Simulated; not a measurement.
**Single-point calculation of Ta$_{24}$N$_{23}$ (charge +2) (part 2 of 2)**

Ta$_{24}$N$_{23}$ (defect cell, 47 atoms in the cell, total charge +2); DFT PBE, scalar-relativistic, plane waves, PAW, spin-polarised; cutoff 420 eV, 2×2×2 k-mesh, Gaussian smearing of 0.05 eV, collinear spins. The structure derives from an entry of the Crystallography Open Database.

**Output, continued**
```
  k-point 0 ↑: bands = ["-46.7619", "-46.6776", "-46.6613", "-46.6420", "-46.6231", "-46.5946", "-46.4779", "-46.4092", "-46.3304", "-46.3037", ... 51 levels left out ..., "-13.0383", "-12.9987", "-12.9703", "-12.9484", "-12.9390", "-12.9253", "-12.8859", "-12.8524", "-12.8442", "-12.8375", "-12.7955", "-12.7778", "-12.7694", "-12.7252", "-12.7105", "-12.7038", "-12.6683", "-12.6419", "-12.5864", "-12.5736", "-12.5513", "-12.5020", "-12.4750", "-12.4596", "-12.4202", "-12.4085", "-12.3797", "-12.3093", "-12.2722",
      "-12.2318", "-12.1900", "-12.1466", "-12.1103", "-12.0216", "-11.9379", "3.4119", "4.6962", "4.7691", "5.1180", "5.2769", "5.3297", "5.4297", "5.5945", "5.6845", "5.7244", "5.8075", "5.9461", "5.9836", "6.0072", "6.1383", "6.1854", "6.2552", "6.4310", "6.4665", "6.5947", "6.7350", "6.8025", "6.8954", "12.4387", "12.9878", "13.1272", "13.1843", "13.4011", "13.4212", "13.4521", "13.6152", "13.6881", "13.8175", "13.8519",
      "14.0815", "14.1036", "14.1076", "14.1923", "14.2796", "14.3188", "14.4025", "14.5004", "14.5932", "14.6311", "14.6965", "14.7809", "14.8849", "14.9465", "15.0572", "15.1079", "15.2322", "15.2628", "15.3308", "15.3947", "15.4758", "15.5197", "15.5699", "15.6362", "15.7841", "15.8136", "15.8974", "15.9514", "16.0402", "16.1164", "16.1879", "16.2552", "16.3185", "16.4004", "16.5314", "16.5968", "16.6528", "16.7136", "16.7933", "16.9573",
      "17.0329", "17.1224", "17.1953", "17.2973", "17.3471", "17.4320", "17.5490", "17.6819", "17.7175", "17.7712", "18.0575", "18.1291", "18.1829", "18.2732", "18.3653", "18.4147", "18.4407", "18.6158", "18.6801", "18.9250", "19.0672", "19.1636", "19.2570", "19.2805", "19.4784", "19.5677", "19.7905", "19.8467", "19.9804", "20.0274", "20.1076", "20.1834", "20.4360", "20.6302", "20.6827", "20.7604", "20.9380", "20.9629", "21.0109", "21.1047",
      "21.2575", "21.4484", "21.7325", "21.7919", "22.0009", "22.0585", "22.1658", "22.2441", "22.3826", "22.5050", "22.6501", "22.7701", "22.8357", "23.0141", "23.2068", "23.2448", "23.2616", "23.5018", "23.5213", "23.6433", "23.7256", "23.7676", "23.9576", "24.0365", "24.1352", "24.2135", "24.3015", "24.4289", "24.5334", "24.6158", "24.6687", "24.7883", "24.8453", "24.9868", "25.1208", "25.1372", "25.2154", "25.3348", "25.3783", "25.5783",
      "25.6034", "25.6876", "25.7744", "25.8027", "25.8866", "25.9845", "26.0710", "26.1659", "26.2585", "26.3453", "26.3891"]
  k-point 1 ↑: bands = ["-46.7619", "-46.6776", "-46.6613", "-46.6420", "-46.6231", "-46.5946", "-46.4779", "-46.4092", "-46.3305", "-46.3034", ... 51 levels left out ..., "-13.0363", "-13.0181", "-12.9743", "-12.9515", "-12.9239", "-12.9116", "-12.8801", "-12.8363", "-12.8173", "-12.8082", "-12.8031", "-12.7874", "-12.7690", "-12.7613", "-12.6960", "-12.6901", "-12.6737", "-12.6294", "-12.6029", "-12.5928", "-12.5442", "-12.5317", "-12.4762", "-12.4373", "-12.4174", "-12.4079", "-12.3943", "-12.3035", "-12.2658",
      "-12.2500", "-12.1961", "-12.1581", "-12.0986", "-12.0258", "-11.9406", "3.7030", "4.0027", "4.9665", "5.1323", "5.2621", "5.4185", "5.5556", "5.5654", "5.6465", "5.7712", "5.7896", "5.9010", "5.9743", "6.1407", "6.1687", "6.2284", "6.3489", "6.3577", "6.5023", "6.5690", "6.6954", "6.7835", "6.8069", "12.5029", "12.9906", "13.1450", "13.3016", "13.3921", "13.4500", "13.5238", "13.6073", "13.6678", "13.7394", "13.7873",
      "13.9159", "13.9195", "14.1094", "14.1535", "14.2652", "14.3652", "14.4166", "14.5075", "14.5605", "14.6226", "14.7704", "14.7936", "14.8317", "14.9555", "15.0533", "15.1029", "15.1315", "15.2515", "15.3900", "15.4173", "15.4765", "15.5147", "15.6233", "15.7059", "15.7973", "15.8238", "15.8873", "15.9361", "16.0881", "16.1613", "16.2125", "16.2627", "16.3247", "16.3986", "16.4871", "16.5894", "16.7178", "16.7385", "16.8313", "16.9176",
      "16.9798", "17.1106", "17.1355", "17.2016", "17.4256", "17.4718", "17.6497", "17.7080", "17.7968", "17.8723", "17.9385", "18.0455", "18.1624", "18.2291", "18.3271", "18.4363", "18.5761", "18.5929", "18.7742", "18.9976", "19.0047", "19.1094", "19.2486", "19.3547", "19.5064", "19.6759", "19.7788", "19.7881", "19.9222", "20.0613", "20.0772", "20.1712", "20.2912", "20.5418", "20.6223", "20.7415", "20.9191", "20.9294", "21.0560", "21.1910",
      "21.3183", "21.4871", "21.5645", "21.8902", "21.9756", "22.0897", "22.1432", "22.3295", "22.3667", "22.5661", "22.6987", "22.7202", "22.9462", "23.0055", "23.1889", "23.2427", "23.2947", "23.4550", "23.5186", "23.6062", "23.7246", "23.8074", "23.8677", "23.9378", "24.1098", "24.2283", "24.3074", "24.4425", "24.4908", "24.5821", "24.6401", "24.7560", "24.8878", "24.9341", "25.0629", "25.1212", "25.2243", "25.3011", "25.4473", "25.5239",
      "25.5938", "25.6488", "25.7529", "25.8920", "25.9126", "25.9501", "26.1004", "26.1158", "26.1965", "26.2634", "26.3686"]
  k-point 2 ↑: bands = ["-46.7617", "-46.6774", "-46.6610", "-46.6419", "-46.6233", "-46.5947", "-46.4780", "-46.4095", "-46.3306", "-46.3029", ... 51 levels left out ..., "-13.0455", "-12.9959", "-12.9719", "-12.9371", "-12.9107", "-12.8973", "-12.8732", "-12.8639", "-12.8302", "-12.8072", "-12.7950", "-12.7728", "-12.7425", "-12.7335", "-12.7010", "-12.6992", "-12.6611", "-12.6391", "-12.6201", "-12.5957", "-12.5373", "-12.5227", "-12.4999", "-12.4758", "-12.4163", "-12.3973", "-12.3848", "-12.3351", "-12.2453",
      "-12.2142", "-12.2036", "-12.1794", "-12.1338", "-12.0373", "-11.9363", "3.9591", "4.3328", "4.6636", "4.8559", "5.1559", "5.3034", "5.4655", "5.5220", "5.6204", "5.7247", "5.8300", "5.8587", "5.9931", "6.0662", "6.0994", "6.2785", "6.4109", "6.4725", "6.5636", "6.6704", "6.7887", "6.8312", "6.8468", "12.7261", "12.7990", "13.1243", "13.1629", "13.2497", "13.3698", "13.5207", "13.6564", "13.7050", "13.8190", "13.8551",
      "13.9659", "14.0374", "14.0915", "14.2069", "14.3006", "14.3585", "14.4968", "14.5332", "14.5734", "14.6964", "14.7347", "14.7606", "14.8600", "14.9214", "14.9896", "15.1101", "15.1723", "15.1988", "15.2942", "15.4192", "15.4903", "15.5448", "15.5830", "15.7264", "15.7436", "15.8016", "15.9087", "16.0001", "16.0825", "16.1024", "16.2484", "16.2755", "16.3240", "16.3991", "16.4886", "16.5939", "16.6698", "16.7369", "16.9434", "17.0205",
      "17.0562", "17.1447", "17.1602", "17.2917", "17.3469", "17.4594", "17.5288", "17.5499", "17.6766", "17.8573", "17.9268", "18.0261", "18.0852", "18.1962", "18.2225", "18.3280", "18.4526", "18.5973", "18.6912", "18.8414", "18.9766", "19.0239", "19.2553", "19.4672", "19.5225", "19.7745", "19.8278", "19.8794", "19.9586", "19.9943", "20.1908", "20.2586", "20.5164", "20.6044", "20.6729", "20.7195", "20.8639", "20.9471", "21.1186", "21.1657",
      "21.2119", "21.4273", "21.6807", "21.7588", "21.8481", "22.0565", "22.1896", "22.4676", "22.4763", "22.6076", "22.7080", "22.8247", "22.8794", "22.9477", "23.1077", "23.1505", "23.3029", "23.4181", "23.5187", "23.5876", "23.6811", "23.7918", "24.0182", "24.1165", "24.1783", "24.2399", "24.3633", "24.4064", "24.4419", "24.6084", "24.6870", "24.8415", "24.8822", "24.9534", "24.9874", "25.1448", "25.1803", "25.2628", "25.3632", "25.4527",
      "25.5785", "25.7403", "25.7578", "25.7933", "25.8556", "25.9957", "26.0068", "26.0999", "26.2141", "26.3070", "26.3538"]
  k-point 7 ↓: bands = ["-46.7617", "-46.6772", "-46.6608", "-46.6422", "-46.6232", "-46.5947", "-46.4780", "-46.4094", "-46.3305", "-46.3029", ... 51 levels left out ..., "-13.0271", "-13.0165", "-12.9725", "-12.9429", "-12.9235", "-12.9062", "-12.8947", "-12.8843", "-12.8541", "-12.8375", "-12.8023", "-12.7865", "-12.7722", "-12.7223", "-12.7108", "-12.6745", "-12.6506", "-12.6074", "-12.5933", "-12.5863", "-12.5469", "-12.5179", "-12.4770", "-12.4503", "-12.4199", "-12.3968", "-12.3939", "-12.3382", "-12.2739",
      "-12.2451", "-12.1853", "-12.1562", "-12.1254", "-12.0333", "-11.9497", "4.2767", "4.5353", "4.6850", "4.8751", "5.0293", "5.1026", "5.2847", "5.4307", "5.5842", "5.7065", "5.7372", "5.8440", "5.9537", "6.0800", "6.1916", "6.2520", "6.3278", "6.4871", "6.5847", "6.6606", "6.7729", "6.8863", "6.9327", "12.5957", "12.9480", "13.0196", "13.2528", "13.3976", "13.4317", "13.5526", "13.6755", "13.7565", "13.8269", "13.8488",
      "13.9501", "14.0276", "14.1155", "14.1494", "14.3190", "14.4226", "14.4495", "14.4968", "14.5710", "14.6671", "14.7037", "14.8237", "14.8941", "14.9728", "15.0134", "15.1181", "15.1535", "15.2430", "15.2745", "15.3934", "15.4395", "15.4511", "15.5646", "15.7111", "15.7613", "15.8638", "15.9543", "15.9761", "16.0057", "16.1174", "16.2031", "16.3085", "16.3357", "16.4553", "16.4869", "16.5810", "16.6704", "16.7492", "16.9195", "16.9663",
      "17.0195", "17.1048", "17.2130", "17.2653", "17.3694", "17.4061", "17.4396", "17.5737", "17.6284", "17.7656", "17.8709", "18.0265", "18.0861", "18.1728", "18.3314", "18.4636", "18.5175", "18.6412", "18.6542", "18.9487", "19.1574", "19.1926", "19.2394", "19.2733", "19.3879", "19.4986", "19.7820", "19.8610", "20.0486", "20.1262", "20.1370", "20.2738", "20.4526", "20.4745", "20.6377", "20.6839", "20.7590", "20.9634", "21.1627", "21.2556",
      "21.3031", "21.3737", "21.5627", "21.6459", "21.8894", "21.9298", "22.0887", "22.2596", "22.4135", "22.5645", "22.7066", "22.7655", "22.9164", "23.0143", "23.0876", "23.2628", "23.3951", "23.5426", "23.6349", "23.7125", "23.7715", "23.8971", "23.9781", "24.0902", "24.1151", "24.2746", "24.3109", "24.4088", "24.5353", "24.5872", "24.6803", "24.8299", "24.8983", "24.9545", "25.1453", "25.3071", "25.3606", "25.3953", "25.4389", "25.6179",
      "25.6411", "25.6513", "25.8289", "25.8888", "25.8950", "25.9479", "26.1359", "26.1577", "26.2354", "26.2966", "26.3552"]
--- Löwdin populations: 47 sites ---
  site symbol       q [e]    m [muB]
     0     Ta     12.3945     0.0000
     1     Ta     12.1774     0.0000
     2     Ta     12.4272    -0.0000
     3     Ta     12.1414     0.0000
     4     Ta     12.2082    -0.0000
     5     Ta     12.2361    -0.0000
     6     Ta     11.9289     0.0000
     7     Ta     12.4352    -0.0000
     8     Ta     12.3078    -0.0000
     9     Ta     12.2584     0.0000
    10     Ta     12.3205     0.0000
    11     Ta     12.1584     0.0000
    12     Ta     12.6112     0.0000
    13     Ta     12.2675     0.0000
    14     Ta     12.0232     0.0000
    15     Ta     12.5182    -0.0000
    16     Ta     12.3947    -0.0000
    17     Ta     12.0115     0.0000
    18     Ta     12.2068     0.0000
    19     Ta     12.1225    -0.0000
    20     Ta     12.2607     0.0000
    21     Ta     12.4914    -0.0000
    22     Ta     12.3761     0.0000
    23     Ta     12.3845     0.0000
    24      N      5.5503     0.0000
    25      N      5.5172    -0.0000
    26      N      5.6307    -0.0000
    27      N      5.6004    -0.0000
    28      N      5.4996    -0.0000
    29      N      5.6731    -0.0000
    30      N      5.5455    -0.0000
    31      N      5.5925     0.0000
    32      N      5.5661    -0.0000
    33      N      5.5957    -0.0000
    34      N      5.5695    -0.0000
    35      N      5.5839    -0.0000
    36      N      5.5688    -0.0000
    37      N      5.6235    -0.0000
    38      N      5.6159    -0.0000
    39      N      5.6305     0.0000
    40      N      5.5704     0.0000
    41      N      5.6019     0.0000
    42      N      5.5530     0.0000
    43      N      5.6329     0.0000
    44      N      5.5996     0.0000
    45      N      5.5773    -0.0000
    46      N      5.5512    -0.0000
  spilling = 0.004443 (of n_electrons = 425.000000)
--- Bader charges: 47 sites ---
  site symbol  charge [e]  shift [e]    m [muB]
     0     Ta      1.3534     0.0035     0.0000
     1     Ta      1.8733     0.0051     0.0000
     2     Ta      1.2277     0.0036     0.0000
     3     Ta      1.8899     0.0030     0.0000
     4     Ta      1.7359     0.0046     0.0000
     5     Ta      1.6049     0.0033     0.0000
     6     Ta      2.1609     0.0069     0.0000
     7     Ta      1.3438     0.0036     0.0000
     8     Ta      1.5443     0.0047     0.0000
     9     Ta      1.5303     0.0042     0.0000
    10     Ta      1.4848     0.0041     0.0000
    11     Ta      1.8761     0.0030     0.0000
    12     Ta      0.9369     0.0016     0.0000
    13     Ta      1.6585     0.0047     0.0000
    14     Ta      2.0210     0.0037     0.0000
    15     Ta      1.1632     0.0035     0.0000
    16     Ta      1.1994     0.0031     0.0000
    17     Ta      2.1053     0.0043     0.0000
    18     Ta      1.7799     0.0024     0.0000
    19     Ta      1.7714     0.0052     0.0000
    20     Ta      1.6089     0.0030     0.0000
    21     Ta      1.1039     0.0024     0.0000
    22     Ta      1.3674     0.0024     0.0000
    23     Ta      1.3235     0.0038     0.0000
    24      N     -1.5658     0.0041     0.0000
    25      N     -1.4322     0.0066     0.0000
    26      N     -1.6042     0.0015     0.0000
    27      N     -1.6297     0.0022     0.0000
    28      N     -1.3839     0.0062     0.0000
    29      N     -1.5583     0.0034     0.0000
    30      N     -1.4737     0.0027     0.0000
    31      N     -1.6555     0.0026     0.0000
    32      N     -1.6023     0.0030     0.0000
    33      N     -1.5878     0.0041     0.0000
    34      N     -1.4862     0.0039     0.0000
    35      N     -1.6828     0.0022     0.0000
    36      N     -1.4885     0.0055     0.0000
    37      N     -1.4933     0.0039     0.0000
    38      N     -1.6789     0.0027     0.0000
    39      N     -1.5067     0.0043     0.0000
    40      N     -1.5121     0.0048     0.0000
    41      N     -1.6937     0.0036     0.0000
    42      N     -1.4315     0.0073     0.0000
    43      N     -1.6088     0.0026     0.0000
    44      N     -1.5003     0.0029     0.0000
    45      N     -1.5828     0.0036     0.0000
    46      N     -1.5054     0.0059     0.0000
  estimated error of the sums over rays = 1.0e-3 e
```

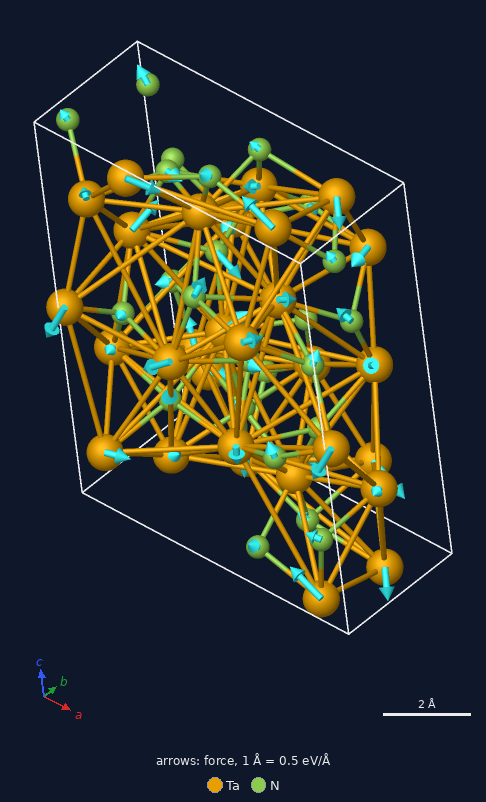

Figure 1. Forces on the atoms as teal arrows (ball-and-stick view of the cell of the calculation, seen slightly off an axis). The largest act on Ta14 (0.59 eV/Å); Ta17 (0.55 eV/Å); Ta11 (0.54 eV/Å); Ta6 (0.49 eV/Å), among others. Atoms are counted from 1 in the order of the input and aren't labelled in the picture. The geometry is not a stationary point of this energy.

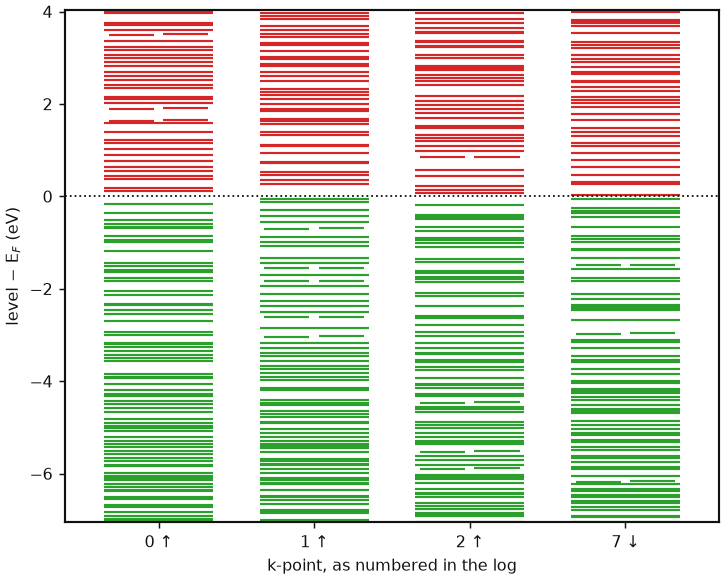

Figure 2. Kohn–Sham levels near the Fermi level (dotted) at the few k-points that the log prints; levels within 0.02 eV of each other stand side by side. The system is metallic on the full mesh.

**Summary**

- outcome: converged
- electrons treated: 425
- free energy: −247262.1526 eV
- Fermi energy: 21.618 eV
- gap on the k-point mesh: none (metallic)
- net moment of the cell: 0.00 μB
- integrated absolute moment: 0.00 μB
- largest force (length of the vector): 0.588 eV/Å
- wall time: 2.8 min (CPU time 22 min)
- peak memory: 4.8 GiB

**Remarks**

The program warns: starting moments were lost or changed. The cell is charged and computed with a neutralising background, so its energy and pressure depend on the cell and aren't those of a real crystal. Spin–orbit coupling is left out, which matters for Ta.

Hardware: 8 threads of Arm Neoverse V1. The host was shared, and the program was a development build.
